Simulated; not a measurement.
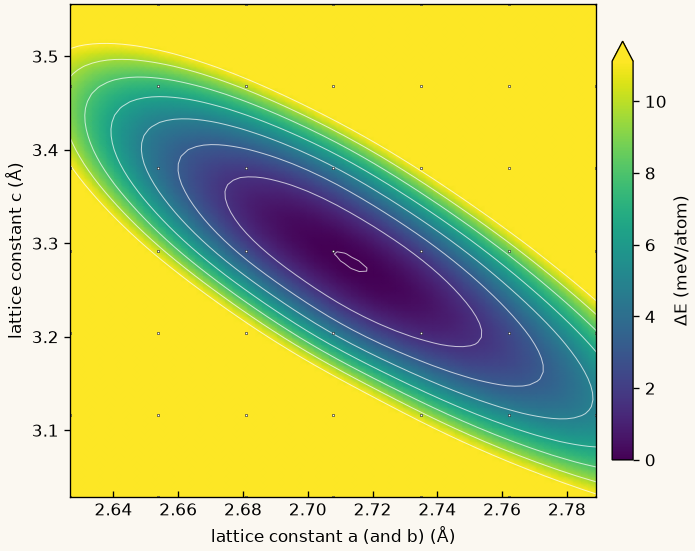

ZnNi (P4/mmm, No. 123; 2 atoms in the cell). The energy is mapped over the lattice constants a and c of the conventional cell. Coordinates scanned: (1) lattice constant a (and b); (2) lattice constant c. Nothing is relaxed (symmetry fixes all fractional coordinates). The scan uses a 7 × 7 grid. Points are written as (first, second). All energies are given in meV/atom relative to the lowest grid point. The runs have no spin polarisation; a magnetic state may lie lower. All numbers below come from DFT PBE, scalar-relativistic, plane waves, PAW. Settings: cutoff 520 eV, k-mesh 16×16×14 in the order of the run's cell vectors, gaussian smearing 0.15 eV, no spin polarisation.

The picture shows a smooth colour map with a few white contour lines, dots at the grid points, one colour for all values above the top of the scale. Between grid points the surface is interpolated.

**Where is the minimum, and how stiff is the well along each coordinate?**

The interpolated minimum is at lattice constant a (and b) ≈ 2.712 Å, lattice constant c ≈ 3.283 Å. The curvatures there are about 13 eV/Å² and 2.4 eV/Å², with a cross term of about 4.5 eV/Å² (per cell of 2 atoms). Round the minimum the valley is strongly tilted: raising lattice constant a (and b) shifts the best value of lattice constant c downwards (coupling k₁₂/√(k₁₁k₂₂) about 0.8).

The run behind this (2 atoms in its input) took 8 min on 2 threads of Intel Xeon Platinum 8488C (Sapphire Rapids). Command: `dft run input.yaml --threads 2 --pin off --max-ram 4096MiB --backend cpu --events-out ev --progress --plain --runs-dir out`. The host was shared, so the time is rough. The program was a development build.
